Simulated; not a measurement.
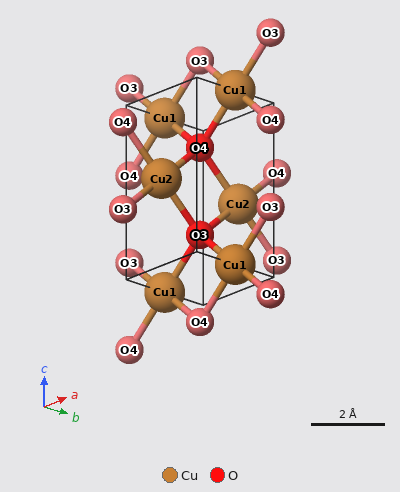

The structure (ball-and-stick view of the cell of the calculation, seen at an oblique angle; neighbours outside the cell are drawn fainter; atoms are numbered from 1 in the order of the input). An atom can appear more than once, as a periodic image.

## Band-structure calculation, with input and output: CuO

- system: CuO (Cccm, 4 atoms in the cell)
- method: DFT r2SCAN, scalar-relativistic, plane waves, PAW, spin-polarised

The structure derives from a Materials Project entry. Figures and captions count atoms from 1; the log counts them from 0 in places.

## Output
```
scf.n_extra_bands = 10 over 25 filled bands (N_el = 50.0): the run solves 35 bands
Engine: dft, x86_64-unknown-linux-gnu
Pseudopotentials: kind: paw
Pseudopotential: Cu, paw, valence charge 19, recommended cutoff 500 eV (meta_gga), Cu.paw
Pseudopotential: O, paw, valence charge 6, recommended cutoff 500 eV (meta_gga), O.paw
Functional definition: r2SCAN
  parameter k0 = 0.174
  parameter k1 = 0.065
  parameter a1 = 4.9479
  exchange = r2scan_x(k0 = k0, k1 = k1, a1 = a1)
  correlation = r2scan_c
Crystal: 4 atoms, lattice volume = 43.016 Å³
Basis set: ecut = 500 eV, 1075 PW (Γ), exchange–correlation on 96×96×160 points (64 copies of the dense FFT grid, shifted against one another)
Bands: 35, of which v1, the nominal top of the filled ones, is band 25 counted from 1 (24 counted from 0)
Symmetry: 8 space group operations
Space group: Cccm (ITA 66), of the structure as read, at distance tolerance 3.5e-5 Å
Magnetic group: BNS 66.491 (UNI 589), of the structure as read, at distance tolerance 3.5e-5 Å
k-points: 285 of 1568
Non-local potential: Cu, projectors of the file, l = 0: 3, l = 1: 2, l = 2: 3, l = 3: 1
Non-local potential: O, projectors of the file, l = 0: 2, l = 1: 2, l = 2: 1
PAW form: soft (Blöchl's): semilocal exchange-correlation on the pseudo side does not see the compensation charge
PAW frozen core: Cu, regenerated for the run's functional (the file was generated under x = pbe(κ = 0.804, μ = 0.2195149727645171), c = pbe(β = 0.06672455060314922))
PAW frozen core: O, regenerated for the run's functional (the file was generated under x = pbe(κ = 0.804, μ = 0.2195149727645171), c = pbe(β = 0.06672455060314922))
PAW one-centre angular grid: Cu, 590 points (default); XC on 160 Gauss nodes
PAW one-centre angular grid: O, 302 points (default); XC on 160 Gauss nodes
Initial density: read from a saved state, or passed on in memory by an earlier SCF of this step, an earlier step, the calling program or the single point that the run made first
Stability of the state it starts from, as read at its close in the collinear treatment: not read, because the mixer in use, unlike msr1, does not test its closes by its own steps (another_mixer); its run was given moments
Starting moments: Σ|m| = 2.1 μB on 4 of 4 sites; this step starts from the density that it was given
Initial wavefunctions: pseudopotential atomic-orbital guess
Functional: x = r2scan, c = r2scan; τ floored in thin density (d = 2e-4 eV/Å³)
iter 1 solved again at ethr=4.23e-8 eV; its pass at ethr=3.10e-3 eV (dr2=2.11e-5 eV) is discarded
SCF iter   1: F=—  HF=-14397.411586 eV  |F-HF|=—  |Δ(HF+E_count)|=         —  Δρ=4.92e-7 (↑2.96e-7 ↓4.92e-7)  dr2=1.20e-10  dr2_τ=3.03e-12  dr2_m=3.56e-11  M=1.883 μB ∫|m|=2.056 μB  β_m=1.20  ethr=4.23e-8  ⟨swp⟩=3.1  Hψ=123830  notcnv=0
eigensolver tolerance schedule: the retry pair's looser diagonalisation over-reported the residual by 176466.57 of it (diagonalisation noise at an unbounded share of the residual, at the tolerance the schedule requests for it); recorded, not acted on — ethr = c·dr2/N_el stays at c = 1.0e-1
preconditioner: auto → Kerker (q_TF=auto, 2.798 Å⁻¹)  [metal: Δε(μ)=0.002 eV  Ē_g=16.564 eV  σ=0.100 eV  W_gap=0.01  n_scr=16 (ndim 8)  ℏωp=33.0 eV  f_vac=0.048  D(μ)=0.57/eV (n_scr^D=2)]
spin=Collinear: Kerker preconditioning applied to the charge; magnetization (m = ρ↑ − ρ↓) channel mixes plain (no charge-response kernel on spin).
SCF iter   2: F=-14397.411586 eV  HF=-14397.411586 eV  |F-HF|=3.64e-11  |Δ(HF+E_count)|=   2.18e-8  Δρ=5.40e-7 (↑2.61e-7 ↓5.40e-7)  dr2=2.96e-11  dr2_τ=3.76e-12  dr2_m=5.55e-11  M=1.883 μB ∫|m|=2.056 μB  ethr=1.00e-12  ⟨swp⟩=8.8  Hψ=118303  notcnv=0
SCF 1 converged in 2 iterations: F = -14397.411586 eV  dr2 = 2.96e-11
  greatest PAW one-centre occupation: 1.000 electrons in one spin orbital (limit 2), on the Cu atom at site 1 (counted from 0), in its partial waves of l = 0
this state was not tested for a lower state beside it, because the mixer in use, unlike msr1, does not test its closes by its own steps (another_mixer; see scf.mixing.algorithm and scf.lower_state_search)
NSCF: frozen V_eff on 158 k-points
NSCF: frozen V_eff on 847 k-points
SCF converged after 2 iterations
Magnetization: 1.8833 μB (25.9416 up, 24.0584 down)
Absolute magnetization: 2.0386 μB (∫|ρ↑−ρ↓|, with the PAW one-centre terms)
Spin contamination: 0.0088 ħ² per cell (⟨S²⟩ above its minimum at these occupations)
Per-site moments (μB) at R_I (Å): [(0.6253957072442816, 0.7986415297475529), (0.6253957072442816, 0.7986415297475529), (0.3247197139752429, 0.7986415297475529), (0.324719713975243, 0.7986415297475529)]
Free energy (F): -14397.411586 eV
Harris-Foulkes:  -14397.411586 eV  (|F-HF|=3.64e-11)
Internal energy: -14397.408749 eV  (E = F + TS)
E sigma→0 (E₀):  -14397.410167 eV
Entropy (-TS):   -0.002837 eV (-0.709 meV/atom)
Fermi energy:    11.125612 eV
--- Per-component energies (eV) ---
  E_band       = -978.550180
  E_kinetic    = 943.442715
  E_local      = -10044.474077  (includes V_loc(G=0)·N_el)
  E_nonlocal   = 879.707730
  E_hartree    = 4351.952074
  E_xc         = -311.967486
  E_vxc        = -455.937235  (∫ρ·V_xc dr)
  E_paw        = -3666.244413  (= ΣΔE_a)
  E_vpaw       = -1035.618391  (= ΣTr[D̂ρ^β])
  E_aug_tail   = 0.002399  (compensation charges beyond the density's cutoff)
  E_vtau       = 30.422260  (kinetic-family band-sum trace: ∫τ·v_τ [+ j·A + Jᵃ·Aᵃ] dr)
  E_ewald      = -6549.161593
  E_core_change = -0.666098  (= ΣΔE_core)
  E_smearing   = -0.002837  (= −TS)
  E_closure    = 0.000000  (closes the sum)
  Σ components = -14397.411586   (vs F -14397.411586, Δ=0.00e0)
--- Forces (eV/Å), atoms counted from 1 ---
  atom   1  Cu     0.00000000     0.00000000     0.00000000
  atom   2  Cu     0.00000000     0.00000000     0.00000000
  atom   3  O      0.00000000     0.00000000     0.00000000
  atom   4  O      0.00000000     0.00000000     0.00000000
  max |Σ_I F_I| component: 1.26e-29 eV/Å
--- Stress (GPa, compression-positive) ---
       -0.002197       0.000000       0.000000
        0.000000      -0.032801       0.000000
        0.000000       0.000000       0.004988
  P = ⅓ Tr σ = -0.0100 GPa (-0.100 kbar)
--- Band table (eV; the first three rows and the last of 570) ---
  k-point 0 ↑: bands = ["-106.4429", "-106.4426", "-62.5469", "-62.5469", "-62.5203", "-62.5145", "-61.6425", "-61.6425", "-10.0639", "-8.7884", "2.4615", "4.6884", "4.6947", "6.7519", "7.0774", "7.3696", "7.3912", "7.3927", "7.8357", "7.8380", "7.9784", "8.0584", "8.1563", "8.5233", "11.0354", "11.0434", "12.7542", "17.7630", "18.8217", "25.2348", "26.5410", "26.5441", "26.8925", "27.4662", "28.1604"]
  k-point 1 ↑: bands = ["-106.4429", "-106.4426", "-62.5469", "-62.5469", "-62.5201", "-62.5147", "-61.6425", "-61.6425", "-10.0228", "-8.8470", "2.6139", "4.6942", "4.7000", "6.7266", "7.0791", "7.1565", "7.1984", "7.1993", "7.9813", "8.0553", "8.0844", "8.0873", "8.1421", "8.4924", "10.9606", "10.9684", "12.9714", "17.1949", "19.5146", "25.2832", "26.5711", "26.6293", "26.6310", "27.3846", "28.1373"]
  k-point 2 ↑: bands = ["-106.4429", "-106.4427", "-62.5469", "-62.5469", "-62.5195", "-62.5154", "-61.6425", "-61.6425", "-9.9036", "-9.0081", "3.0519", "4.7087", "4.7132", "6.3118", "6.9498", "6.9501", "6.9507", "7.0801", "7.9900", "8.0466", "8.1332", "8.4102", "8.4902", "8.4937", "10.7581", "10.7650", "13.5069", "16.3931", "20.6727", "25.4309", "25.7801", "26.8634", "26.8658", "27.0267", "28.0619"]
  k-point 284 ↓: bands = ["-105.2744", "-105.2744", "-61.2114", "-61.2114", "-61.0935", "-61.0935", "-61.0562", "-61.0562", "-7.9597", "-7.9597", "5.2850", "5.2850", "5.3559", "5.3559", "6.0012", "6.0012", "8.0021", "8.0021", "8.3327", "8.3327", "9.1958", "9.1958", "9.8107", "9.8107", "11.8343", "11.8343", "15.3636", "15.3636", "22.8897", "22.8897", "23.3336", "23.3336", "27.8467", "27.8467", "27.9601"]
--- Löwdin populations: 4 sites ---
  site symbol       q [e]    m [muB]
     0     Cu     17.9042     0.5295
     1     Cu     17.9042     0.5295
     2      O      6.9761     0.4080
     3      O      6.9761     0.4080
  spilling = 0.004789 (of n_electrons = 50.000000)
--- Bader charges: 4 sites ---
  site symbol  charge [e]  shift [e]    m [muB]
     0     Cu      1.1015     0.0068     0.6022
     1     Cu      1.1015     0.0068     0.6022
     2      O     -1.1015     0.0068     0.3394
     3      O     -1.1015     0.0068     0.3394
  estimated error of the sums over rays = 2.6e-4 e
```

## File bader_charges.tsv
```
# site	symbol	x_ang	y_ang	z_ang	partial_charge_e	electrons	volume_ang3	relative_density_drop	shared_charge_e	partial_wave_shift_e	spin_moment_mub
# quadrature_error_electrons = 2.6e-4
0	Cu	1.0190	1.0224	0.0000	1.10150	27.89850	10.52	-	1.10150	0.00683	0.60223
1	Cu	1.0190	-1.0224	2.5806	1.10150	27.89850	10.52	-	1.10150	0.00683	0.60223
2	O	2.0381	0.0000	1.2903	-1.10150	9.10150	10.99	-	-1.10150	0.00683	0.33942
3	O	2.0381	0.0000	3.8708	-1.10151	9.10151	10.99	-	-1.10151	0.00683	0.33942
```

## File populations.tsv
```
# site	symbol	l	j	q_up	q_dn
# orbitals = lowdin
# n_electrons = 50.000000
# spilling = 0.004789
0	Cu	0_3S	-	0.998586	0.998551
0	Cu	0_4S	-	0.278337	0.303944
0	Cu	1_3P	-	2.999226	2.999107
0	Cu	2_3D	-	4.940706	4.385745
1	Cu	0_3S	-	0.998586	0.998551
1	Cu	0_4S	-	0.278337	0.303944
1	Cu	1_3P	-	2.999226	2.999107
1	Cu	2_3D	-	4.940706	4.385745
2	O	0_2S	-	0.933404	0.899678
2	O	1_2P	-	2.758639	2.384364
3	O	0_2S	-	0.933404	0.899678
3	O	1_2P	-	2.758639	2.384364
```

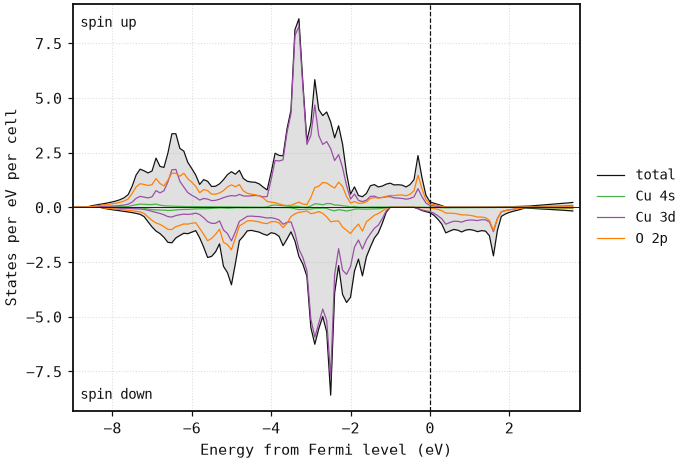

Density of states (projected on Löwdin-orthogonalised atomic shells), with energies from the Fermi level. There are states at the Fermi level: a metal at this level of theory.

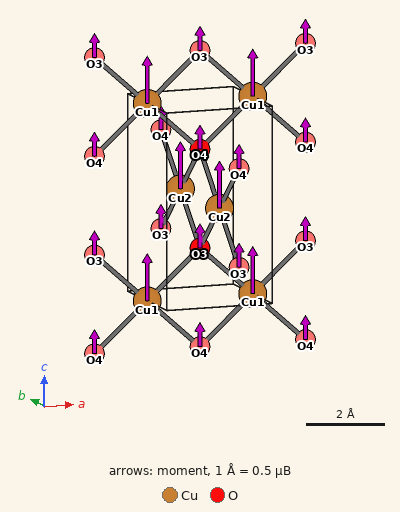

Magnetic moments of the sites as pink arrows (ball-and-stick view of the cell of the calculation, seen slightly off an axis; neighbours outside the cell are drawn fainter; atoms are numbered from 1 in the order of the input); small moments hardly show. The run is collinear, so the axis drawn is arbitrary. Site moments: Cu1, Cu2 (0.63 μB); O3, O4 (0.32 μB). They are counted near the atoms and needn't add up to the moment of the cell.

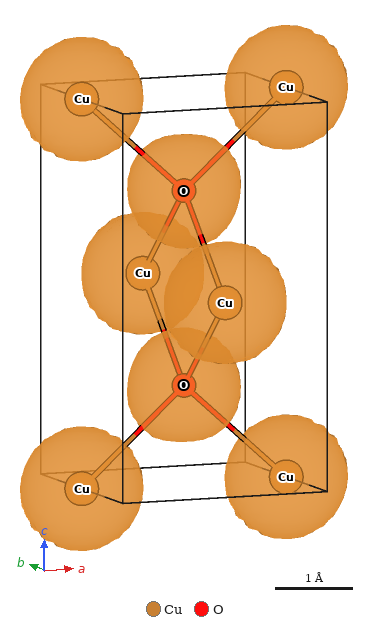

Isosurface of the valence charge density (pseudo) at 1 e/Å³ (orange), seen slightly off an axis. Sticks mark near contacts. The outline is the cell set on symmetry axes. At this value the density breaks into separate islands; it holds about 80 % of the electrons treated as valence (semicore included). It is pinched off along the Cu–O (1.94 Å) contacts. On the grid the lowest density along these lines, outside the cores, is 0.66 e/Å³ (Cu–O, 1.94 Å). The plotted fields are those of the smooth pseudo-waves, so they aren't physical inside the PAW spheres.

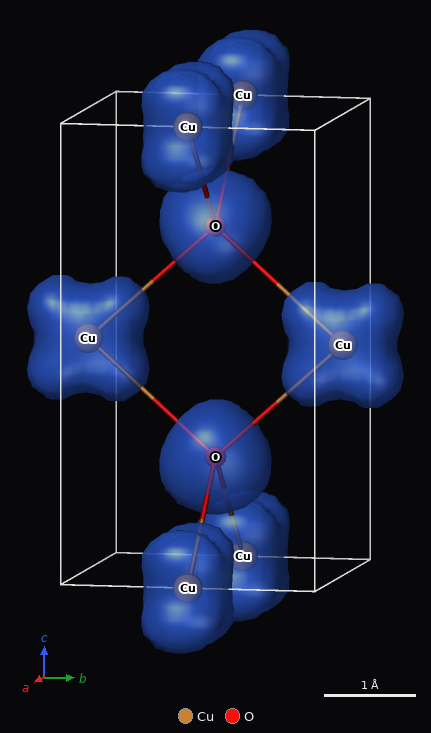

Isosurface of the magnetisation density (up minus down) at +0.1 e/Å³ (blue), seen slightly off an axis. Sticks mark near contacts. The outline is the cell set on symmetry axes. The cell of the calculation (4 atoms) carries 1.9 μB net.

The run was set up as follows.

## Input file
```yaml
crystal:
  lattice:
    - [2.038059217, -2.0447428057, 0.0]
    - [2.038059217, 2.0447428057, 0.0]
    - [0.0, 0.0, 5.1611180303]
  atoms:
    - { symbol: Cu, position: [0.0, 0.5, 0.0], spin: 0.69 }
    - { symbol: Cu, position: [0.5, 0.0, 0.5], spin: 0.69 }
    - { symbol: O, position: [0.5, 0.5, 0.25], spin: 0.36 }
    - { symbol: O, position: [0.5, 0.5, 0.75], spin: 0.36 }
basis:
  ecutwfc: 500
kpoints:
  mp_grid: { grid: [14, 14, 8] }
  band_path:
    path:
      - [[0.0, 0.0, 0.0], [-0.5, 0.5, 0.0], [-0.49836834, 0.50163166, 0.0]]
      - [[0.49836834, 0.49836834, 0.0], [0.0, 0.0, 0.0], [0.0, 0.0, 0.5], [0.49836834, 0.49836834, 0.5]]
      - [[-0.49836834, 0.50163166, 0.5], [-0.5, 0.5, 0.5], [-0.5, 0.5, 0.0]]
      - [[0.0, 0.0, 0.0], [0.0, 0.5, 0.0], [0.0, 0.5, 0.5], [0.0, 0.0, 0.5], [-0.5, 0.5, 0.5]]
    npoints: 14
hamiltonian:
  xc: r2scan
scf:
  occupations: { method: gaussian, width: 0.1 }
  n_extra_bands: 10
output:
  forces: true
  stress: true
  eigenvalues: true
  populations: true
  dos: { projected: true, de: 0.02, nscf_kmesh: { grid: [21, 21, 12] } }
  bader: true
  write_density: true
  write_potential: true
  elf: true
  volumetric_format: npy
magnetization:
  spin_polarized: true
checkpoint:
  read: start.run
  write: ck
  compress: false
  write_wavefunctions: false
  write_every: 100000
```

Launch command:
```bash
dft run input.yaml --threads 1 --pin off --max-ram 2560MiB --backend cpu --events-out ev --progress --plain --runs-dir out
```

## Key numbers

| quantity | value |
| --- | --- |
| outcome | converged |
| space group (tolerance 0.01 Å) | Cccm (66) |
| electrons treated | 50 |
| free energy | −14397.4116 eV |
| Fermi energy | 11.126 eV |
| gap on the k-point mesh | none (metallic) |
| net moment of the cell | 1.88 μB |
| integrated absolute moment | 2.04 μB |
| pressure | −0.01 GPa |
| largest force (length of the vector) | under 0.001 eV/Å |
| hardware | 1 thread of Intel Xeon @ 2.50GHz (Skylake/Cascade Lake), 189 GiB of memory available, shared host |
| wall time | 9 min |
| peak memory | 1.5 GiB |

## Remarks

The electronic state found may not be the lowest one. The program warns: no lower state was ruled out.
